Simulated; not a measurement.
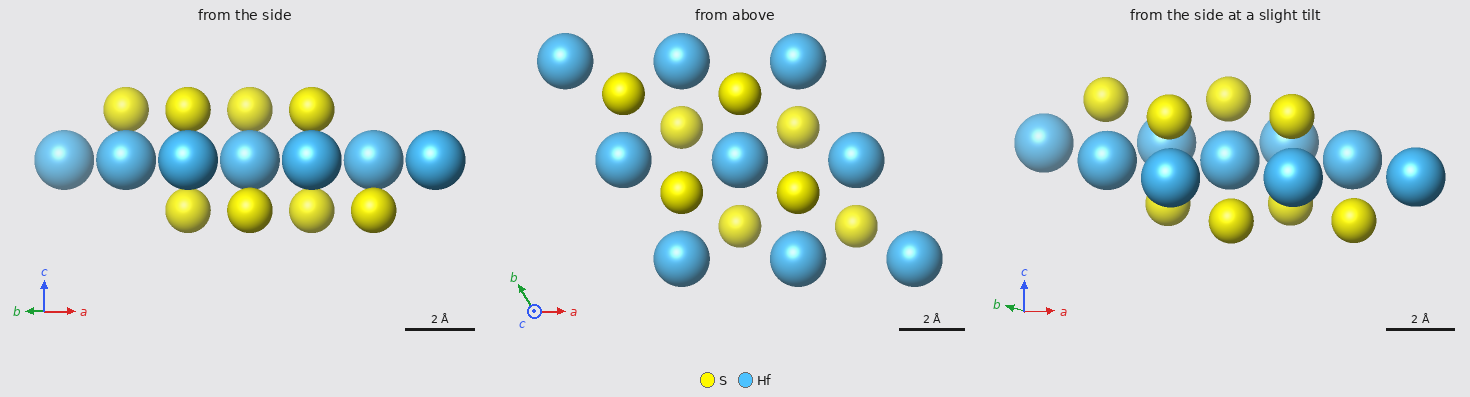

A spheres-only picture of a periodic sheet, seen from the side, from above and from the side at a slight tilt. The surface normal points up in side views; the vacuum is left out. 2×2 cells are drawn in the plane, with atoms at the edges repeated.

The cell holds 1 Hf, 2 S.

> How is each face terminated?

The top face ends in S, the bottom face in S. The two faces are alike.

> What height do the atoms span?

About 2.9 Å from the lowest to the highest atom.

> What layers make up the slab, from top to bottom?

Three planes: S / Hf / S.

It goes back to a structure based on an entry of the Materials Project, from which a slab or single sheet was cut. The cell was then strained or its atoms displaced on purpose. The atoms were relaxed in a fixed cell with DFT PBE+D3(BJ), scalar-relativistic, plane waves, PAW.

Time and hardware: a run of the PBE+D3(BJ) relaxation behind this (3 atoms in its input) took 4.2 min on one thread of Intel Xeon at 2.5 GHz (Skylake/Cascade Lake), with a peak memory of 0.68 GiB. The host was shared with other jobs. The program was a development build.
